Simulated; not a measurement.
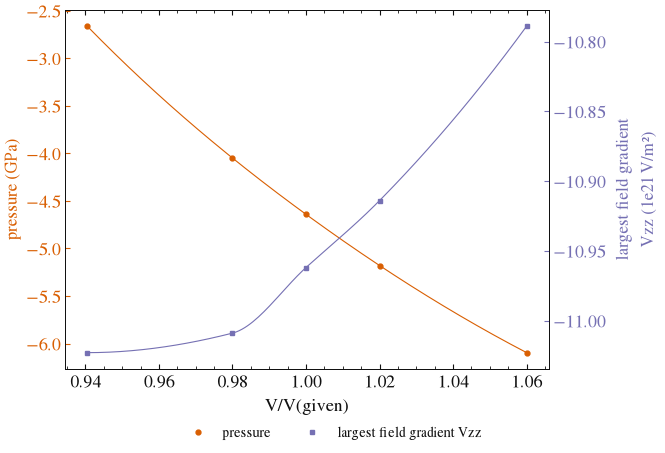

Pressure and largest field gradient Vzz against V/V(given) for Ce, space group P6_3/mmc (No. 194).

V(given) is 25.42 Å³/atom.

The pressure falls from −2.663 GPa at V/V(given) 0.941 to −6.095 GPa at 1.060. The largest field gradient Vzz rises from −11.023 1e21 V/m² at V/V(given) 0.941 to −10.789 1e21 V/m² at 1.060.

How it was computed, with an electronic-structure code: periodic Kohn-Sham DFT of a crystal at fixed atoms, scaled to the stated factor times the given cell; pressure positive in compression. Level: LDA.

- method: frozen-core PAW
- relativity: scalar
- k mesh: 15×15×7
- occupations: Fermi–Dirac
- smearing width: 0.05 eV
- wave cutoff: 420 eV
- PAW set: soft_2

Cell as given: a = 3.164 Å, b = 3.164 Å, c = 5.866 Å, α = 90.00°, β = 90.00°, γ = 120.00°; 2 atoms.

Caveats: PAW files made with PBE; field gradient without spin-orbit coupling on heavy atoms; no gap: field gradients move with the k mesh; no spin-orbit coupling on heavy atoms; open f shell, the state may not be the lowest; the volumes run don't bracket the minimum of the energy, so any equilibrium value is extrapolated; the atomic fractions, and in a volume scan the shape, are frozen while scaling, which makes layered, chain and framework solids too stiff.

Time and hardware: 5 timed runs behind this (inputs of 2 atoms) needed 4.8 to 13 s of wall time each (median 5.5 s), on one thread (processor not recorded). Launch command: `dft run input.yaml --threads 1 --pin off --max-ram 3072MiB --backend cpu --events-out ev --progress --plain --runs-dir out`. The program was a development build.
